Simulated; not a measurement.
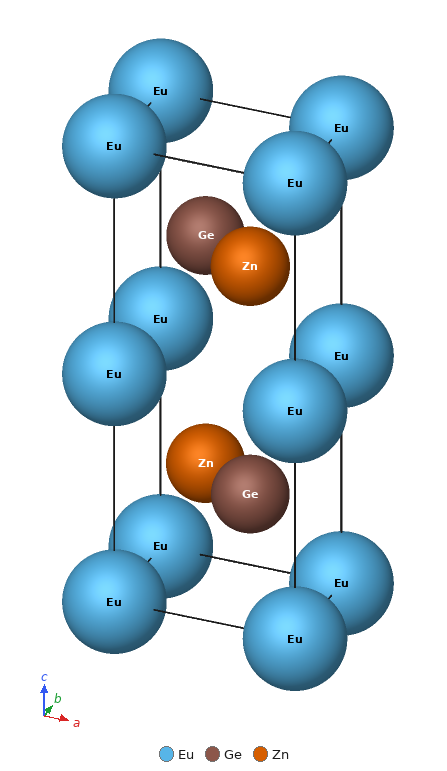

Spheres-only drawing of the structure, looking slightly off an axis. The conventional unit cell is outlined; an atom on or near a face, edge or corner is repeated at each equivalent position.

EuZnGe, ZrBeSi type, space group P6_3/mmc (No. 194), a = 4.330 Å, b = 4.330 Å, c = 8.460 Å, α = 90.00°, β = 90.00°, γ = 120.00°. Provenance: a structure listed in the Materials Project. Earlier steps of the study, as a rule a relaxation of our own, may have changed the cell and positions, so they can lie some per cent off the listed ones. It went into a calculation with the program.

This one geometry was computed with an electronic-structure code (DFT, plane waves, PAW) at four levels of theory: LDA, r2SCAN, PBE with spin-orbit coupling and PBEsol.

Which level gives the highest pressure at this volume, and what does that say about its equilibrium volume?

Highest: PBE with spin-orbit coupling (-0.2 GPa), which points to the largest equilibrium volume. Lowest, with the smallest volume: LDA (-5.6 GPa). Levels within 0.5 GPa of each other can't be told apart.

How does the band gap change with the level of theory?

All levels give a metal.

Collect the results in a table.

| level | cutoff (eV) | k-mesh of the run's cell | gap (eV) | pressure (GPa) | absolute moment (μB/atom) |
| --- | --- | --- | --- | --- | --- |
| LDA | 420 | 8×8×4 | metal | -5.6 | 2.37 |
| r2SCAN | 500 | 8×8×4 | metal | -0.9 | 2.41 |
| PBE with spin-orbit coupling | 420 | 8×8×4 | metal | -0.2 | 2.37 |
| PBEsol | 420 | 8×8×4 | metal | -3.3 | 2.38 |

Gaps are taken on the k-mesh, the band path or extra points of each run.

Wall times with 6 atoms in the input: PBEsol single point, 10 s; LDA single point, 12 s; r2SCAN single point, 36 s; PBE single point with spin-orbit coupling, 4.7 min. They ran on 4 threads of Arm Neoverse V2. Launch command: `dft run input.yaml --threads 4 --pin off --max-ram 7168MiB --backend cpu --events-out ev --progress --plain --runs-dir out`. Each time covers all that its run computed. The hosts were shared, and the program was a development build.
